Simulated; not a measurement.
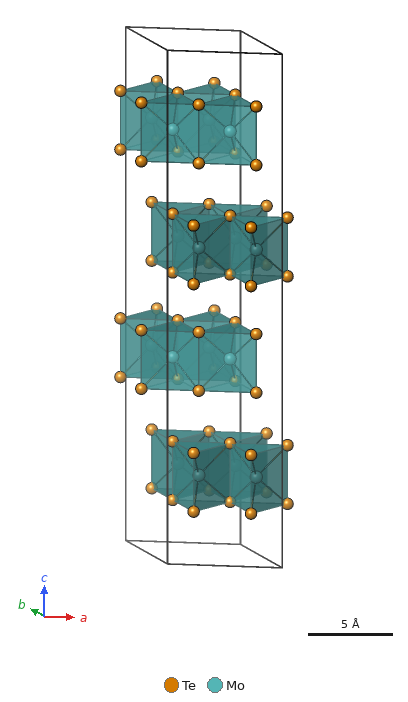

The input geometry (polyhedral view of the 2 × 2 repeat of the cell, with the vacuum cut short, seen slightly off an axis; polyhedra are completed across the faces of the cell). An atom can appear more than once, as a periodic image.

## Single-point calculation of MoTe₂ (part 1 of 2)

The run: single-point calculation of MoTe₂ (slab, 12 atoms in the cell). Method and program: DFT PBEsol, scalar-relativistic, plane waves, PAW, no spin polarisation.

The structure derives from an entry of the Crystallography Open Database. It belongs to a series of runs on one base structure; here: (0 0 1) slab cut from the bulk.

**The program's output**
```
Engine: dft, aarch64-unknown-linux-gnu
Pseudopotentials: kind: paw
Pseudopotential: Te, paw, valence charge 16, recommended cutoff 420 eV (normal), Te.paw
Pseudopotential: Mo, paw, valence charge 14, recommended cutoff 420 eV (normal), Mo.paw
Functional definition: PBEsol
  exchange = pbesol_x
  correlation = pbesol_c
Crystal: 12 atoms, lattice volume = 418.916 Å³
Basis set: ecut = 420 eV, 8143 PW (Γ), exchange–correlation on 48×48×540 points (8 copies of the dense FFT grid, shifted against one another)
Bands: 111, of which v1, the nominal top of the filled ones, is band 92 counted from 1 (91 counted from 0)
Symmetry: 6 space group operations
k-points: 12 of 81 (time reversal used)
Non-local potential: Te, projectors of the file, l = 0: 2, l = 1: 2, l = 2: 2, l = 3: 2
Non-local potential: Mo, projectors of the file, l = 0: 3, l = 1: 2, l = 2: 2, l = 3: 1
PAW form: soft (Blöchl's): semilocal exchange-correlation on the pseudo side does not see the compensation charge
PAW frozen core: Te, regenerated for the run's functional, and the local potential with it (the file was generated under x = pbe(κ = 0.804, μ = 0.2195149727645171), c = pbe(β = 0.06672455060314922))
PAW frozen core: Mo, regenerated for the run's functional, and the local potential with it (the file was generated under x = pbe(κ = 0.804, μ = 0.2195149727645171), c = pbe(β = 0.06672455060314922))
PAW one-centre angular grid: Te, 590 points (default); XC on 64 Gauss nodes
PAW one-centre angular grid: Mo, 590 points (default); XC on 64 Gauss nodes
Initial density: superposition of atomic densities (neutral atoms: chi_scale 0, normalization atom), corrected by the library's trained network
Initial wavefunctions: pseudopotential atomic-orbital guess
Functional: x = pbesol(κ = 0.804, μ = 0.12345679012345678), c = pbesol(β = 0.046)
SCF iter   1: F=—  HF=-74805.358625 eV  |F-HF|=—  |Δ(HF+E_count)|=         —  Δρ=4.73e-3  dr2=1.44e-1  ethr=1.77e-3  p=0.000 e·Å  D=2.20e-13 V/Å  ΔV_dip=-0.00 eV  dr2_dipole=1.54e-9  V_vac-E_F(+/−)=4.34/4.34 eV  ⟨swp⟩=8.0  Hψ=5294  notcnv=0  defer=8
efield: sawtooth ramp at fractional position 0.9800 (placed from the atoms, in the widest stretch of the axis that holds none; the zero of the levels goes with the place), width 0.0400; the density the first Hamiltonian is built on has a dipole p = 0.000 e·Å; the dipole correction subtracts the counter field D = 2.20e-13 V/Å, which shifts the + side's vacuum level by -0.00 eV against the − side's; the planar-averaged density in the ramp window peaks in size at 8.3e-5 e/Å³
preconditioner: auto → Resta (q_TF=auto, 2.379 Å⁻¹)  ε∞=5.4  [insulator: Δε(μ)=0.864 eV  Ē_g=7.317 eV  σ=0.050 eV  W_gap=1.00  n_scr=120 (ndim 8)  ℏωp=15.4 eV  f_vac=0.299  D(μ)=0.00/eV (n_scr^D=0)  ε∞_Penn≈5.4  vacuum switching on, ρ_ref=3.9e-3 e/Å³]
SCF iter   2: F=—  HF=-74805.352432 eV  |F-HF|=—  |Δ(HF+E_count)|=   6.19e-3  Δρ=2.54e-3  dr2=4.97e-2  ethr=7.81e-5  p=0.000 e·Å  D=4.52e-6 V/Å  ΔV_dip=-0.00 eV  dr2_dipole=1.36e-8  V_vac-E_F(+/−)=4.59/4.59 eV  ⟨swp⟩=2.0  Hψ=2022  notcnv=0  defer=138
SCF iter   3: F=—  HF=-74805.351578 eV  |F-HF|=—  |Δ(HF+E_count)|=   8.54e-4  Δρ=1.61e-3  dr2=6.51e-3  ethr=2.70e-5  p=-0.000 e·Å  D=-2.88e-6 V/Å  ΔV_dip=0.00 eV  dr2_dipole=2.58e-9  V_vac-E_F(+/−)=4.44/4.44 eV  ⟨swp⟩=2.1  Hψ=1560  notcnv=0  defer=138
SCF iter   4: F=—  HF=-74805.353896 eV  |F-HF|=—  |Δ(HF+E_count)|=   2.32e-3  Δρ=6.16e-4  dr2=3.47e-3  ethr=3.54e-6  p=0.000 e·Å  D=3.14e-6 V/Å  ΔV_dip=-0.00 eV  dr2_dipole=6.45e-9  V_vac-E_F(+/−)=4.42/4.42 eV  ⟨swp⟩=2.2  Hψ=1585  notcnv=0  defer=138
SCF iter   5: F=—  HF=-74805.353906 eV  |F-HF|=—  |Δ(HF+E_count)|=   1.04e-5  Δρ=1.53e-4  dr2=2.10e-4  ethr=1.88e-6  p=-0.000 e·Å  D=-1.19e-6 V/Å  ΔV_dip=0.00 eV  dr2_dipole=6.36e-10  V_vac-E_F(+/−)=4.41/4.41 eV  ⟨swp⟩=2.1  Hψ=1486  notcnv=0  defer=138
SCF iter   6: F=—  HF=-74805.353971 eV  |F-HF|=—  |Δ(HF+E_count)|=   6.50e-5  Δρ=7.65e-5  dr2=6.29e-5  ethr=1.14e-7  p=0.000 e·Å  D=1.05e-6 V/Å  ΔV_dip=-0.00 eV  dr2_dipole=6.46e-10  V_vac-E_F(+/−)=4.39/4.39 eV  ⟨swp⟩=2.9  Hψ=1658  notcnv=0  defer=138
SCF iter   7: F=—  HF=-74805.354089 eV  |F-HF|=—  |Δ(HF+E_count)|=   1.18e-4  Δρ=5.47e-5  dr2=4.27e-5  ethr=3.42e-8  p=-0.000 e·Å  D=-1.33e-6 V/Å  ΔV_dip=0.00 eV  dr2_dipole=6.72e-10  V_vac-E_F(+/−)=4.39/4.39 eV  ⟨swp⟩=2.0  Hψ=1669  notcnv=0  defer=138
SCF iter   8: F=—  HF=-74805.354091 eV  |F-HF|=—  |Δ(HF+E_count)|=   1.79e-6  Δρ=1.70e-5  dr2=5.28e-6  ethr=2.32e-8  p=-0.000 e·Å  D=-1.72e-7 V/Å  ΔV_dip=0.00 eV  dr2_dipole=1.06e-11  V_vac-E_F(+/−)=4.39/4.39 eV  ⟨swp⟩=2.0  Hψ=1486  notcnv=0  defer=138
SCF iter   9: F=—  HF=-74805.354092 eV  |F-HF|=—  |Δ(HF+E_count)|=   8.41e-7  Δρ=8.65e-6  dr2=2.40e-6  ethr=2.87e-9  p=0.000 e·Å  D=1.07e-7 V/Å  ΔV_dip=-0.00 eV  dr2_dipole=1.56e-13  V_vac-E_F(+/−)=4.38/4.38 eV  ⟨swp⟩=2.0  Hψ=1593  notcnv=0  defer=138
SCF iter  10: F=—  HF=-74805.354092 eV  |F-HF|=—  |Δ(HF+E_count)|=   1.33e-8  Δρ=4.29e-6  dr2=2.14e-7  ethr=1.30e-9  p=0.000 e·Å  D=1.09e-7 V/Å  ΔV_dip=-0.00 eV  dr2_dipole=1.77e-12  V_vac-E_F(+/−)=4.38/4.38 eV  ⟨swp⟩=2.0  Hψ=1551  notcnv=0  defer=138
SCF iter  11: F=-74805.354092 eV  HF=-74805.354092 eV  |F-HF|=2.18e-9  |Δ(HF+E_count)|=   1.16e-7  Δρ=1.79e-6  dr2=4.67e-8  ethr=5.43e-11  p=0.000 e·Å  D=2.96e-7 V/Å  ΔV_dip=-0.00 eV  dr2_dipole=1.93e-11  V_vac-E_F(+/−)=4.38/4.38 eV  ⟨swp⟩=18.2  Hψ=10646  notcnv=0
SCF 1 converged in 11 iterations: F = -74805.354092 eV  dr2 = 4.67e-8
  greatest PAW one-centre occupation: 0.999 electrons in one spin orbital (limit 2), on the Mo atom at site 7 (counted from 0), in its partial waves of l = 0
```

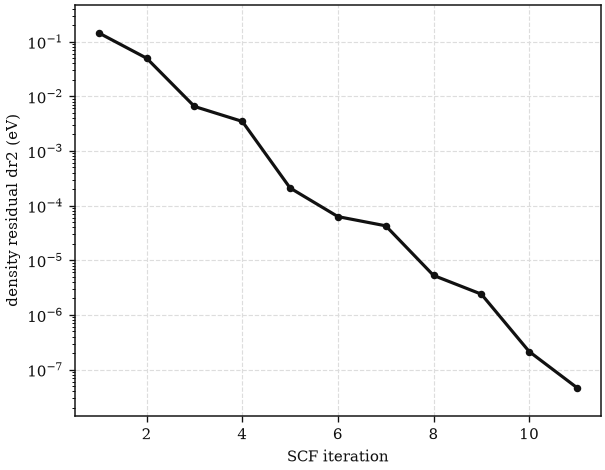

Convergence of the self-consistent field: density residual dr2 against the SCF iteration. The residual falls at every step.

```
WARN: The output density's exchange-correlation potential varies sharply where the density is thin. Do not read a vacuum level from v_tot or v_xc, or from such a field of the output density. On a cell that repeats whose density bears no net charge and no dipole along the vacuum's axis use v_es (v_loc + v_h of the components); under efield.dipole_correction with no amplitude use v_es + v_field, which holds any external_charges[].barrier, or the levels of the report's work_function block, which leave it out; under a non-zero efield.amplitude the vacuum is tilted and has no level; on a cell that repeats and bears such a dipole with no correction it is tilted too, and efield.dipole_correction with no amplitude gives each side of its ramp a level where efield: is served; in a cell that repeats whose density bears a net charge (total_charge, or a fill off its count) it is curved and has none; of a slab under crystal.periodic whose density bears no net charge use v_es, which has a level on each side, short of where the two are joined; of another it falls or rises all the way out and has none; of a slab beside external_charges read slab_vacuum_level instead, which it has where they leave it neutral. The grid or the basis barely resolves most such structure, and the values can differ between equally converged runs; as a rule a tighter scf.convergence.dr2_threshold does not remove it. Where the density itself ripples (under the LDA too) a higher basis.ecutwfc lessens it. The files hold the spikes' plane waves up to the density's cutoff. Files: v_tot_of_output_density and the like, and their columns of v_z.tsv (output.write_potential); v_xc_of_output_density and the like, and their columns of v_comp_z.tsv (output.write_potential_components). Measured: with its Gaussian average of σ = 0.25 Å subtracted twice, the exchange-correlation potential is over 0.1 eV at 55 of the grid points where the equally averaged density (valence and model cores) is under 1e-3 e/Å³, and 0.188 eV at the most among them, at an averaged density of 1.3e-8 e/Å³. The input density's (outcome.potential() and, of a run that writes arrays, v_tot and v_xc) is over 0.1 eV, so measured, at 2 points of its own thin density, 0.137 eV at the most. See output.write_potential in the manual, Limitations
SCF converged after 11 iterations
Free energy (F): -74805.354092 eV
Harris-Foulkes:  -74805.354092 eV  (|F-HF|=2.18e-9)
Internal energy: -74805.354092 eV  (E = F + TS)
E sigma→0 (E₀):  -74805.354092 eV
Fermi energy:    7.843039 eV
Dipole field:    D = -0.000004 V/Å  (p = -0.000009 e·Å, saw-weighted, corrected)
Work function:   Φ+ = 4.3785 eV   Φ− = 4.3784 eV
Levels:          The Fermi level and band energies are counted from a zero that moves with the ramp; work functions are not
--- Per-component energies (eV) ---
  E_band       = -3202.785709
  E_kinetic    = 3223.542657
  E_local      = -189036.631094  (includes V_loc(G=0)·N_el)
  E_nonlocal   = -1878.355987
  E_hartree    = 94935.583462
  E_xc         = -1721.595994
  E_vxc        = -1753.971870  (∫ρ·V_xc dr)
  E_paw        = -49257.393429  (= ΣΔE_a)
  E_vpaw       = -3628.456812  (= ΣTr[D̂ρ^β])
  E_aug_tail   = -0.001258  (compensation charges beyond the density's cutoff)
  E_efield     = 0.000000  (sawtooth field / dipole correction)
  E_vefield    = 0.000000  (∫n·V_field dr)
  E_ewald      = 68925.661833
  E_core_change = 3.835719  (= ΣΔE_core)
  E_smearing   = -0.000000  (= −TS)
  E_closure    = 0.000000  (closes the sum)
  Σ components = -74805.354092   (vs F -74805.354092, Δ=0.00e0)
--- Forces (eV/Å), atoms counted from 1 ---
  atom   1  Te     0.00000000     0.00000000     0.04819279
  atom   2  Mo     0.00000000    -0.00000000    -0.05359467
  atom   3  Te     0.00000000     0.00000000     0.00851164
  atom   4  Te     0.00000000    -0.00000000    -0.00249918
  atom   5  Mo     0.00000000     0.00000000    -0.00107029
  atom   6  Te     0.00000000    -0.00000000     0.00101194
  atom   7  Te     0.00000000     0.00000000    -0.00101992
  atom   8  Mo     0.00000000    -0.00000000     0.00107204
  atom   9  Te     0.00000000     0.00000000     0.00250554
  atom  10  Te     0.00000000    -0.00000000    -0.00850859
  atom  11  Mo     0.00000000     0.00000000     0.05359690
  atom  12  Te     0.00000000    -0.00000000    -0.04819781
  max |Σ_I F_I| component: 3.85e-7 eV/Å
--- Stress (GPa, compression-positive) ---
       -0.047338       0.000000       0.000000
        0.000000      -0.047338      -0.000000
        0.000000      -0.000000      -0.068139
  P = ⅓ Tr σ = -0.0543 GPa (-0.543 kbar)
--- Band table (eV; the first three rows and the last of 12) ---
  k-point 0: bands = ["-53.2436", "-53.2436", "-53.2427", "-53.2427", "-29.1696", "-29.1696", "-29.1694", "-29.1694", "-29.1597", "-29.1597", "-29.1597", "-29.1597", "-29.1572", "-29.1572", "-29.1571", "-29.1571", "-29.1428", "-29.1428", "-29.1428", "-29.1428", "-29.1033", "-29.1033", "-29.1026", "-29.1026", "-29.0931", "-29.0931", "-29.0929", "-29.0929", "-29.0920", "-29.0920", "-29.0914", "-29.0914", "-29.0830", "-29.0823", "-29.0741", "-29.0734", "-29.0726", "-29.0725", "-29.0716", "-29.0716", "-29.0716", "-29.0716", "-29.0499", "-29.0499", "-27.4496", "-27.4496", "-27.4494", "-27.4494", "-27.2758", "-27.2758", "-27.2758", "-27.2758", "-27.2734", "-27.2734", "-27.2734", "-27.2734", "-5.6483", "-5.5741", "-5.4734", "-5.3874", "-4.7492", "-4.6042", "-4.4562", "-4.3524", "1.5966", "1.8786", "2.2717", "2.6405", "4.5033", "5.0577", "5.6532", "5.6532", "5.6592", "5.6592", "5.6661", "5.6661", "5.6673", "5.6673", "5.7012", "6.3236", "6.4487", "6.4487", "6.4595", "6.4595", "6.4704", "6.4704", "6.4761", "6.4761", "6.5011", "7.1994", "7.3361", "7.4036", "10.4665", "10.4665", "10.4945", "10.4945", "10.5374", "10.5374", "10.5773", "10.5773", "10.7309", "10.7309", "10.8070", "10.8070", "10.8770", "10.8770", "10.9230", "10.9230", "11.6739", "11.7992", "12.8550"]
```

Run time: the PBEsol single point behind this (12 atoms in its input) took 58 s on 2 threads of Arm Neoverse V2, with a peak memory of 1 GiB. The command was `dft run input.yaml --threads 2 --pin off --max-ram 5120MiB --backend cpu --events-out ev --progress --plain --runs-dir out`. The host was shared, and the program was a development build.
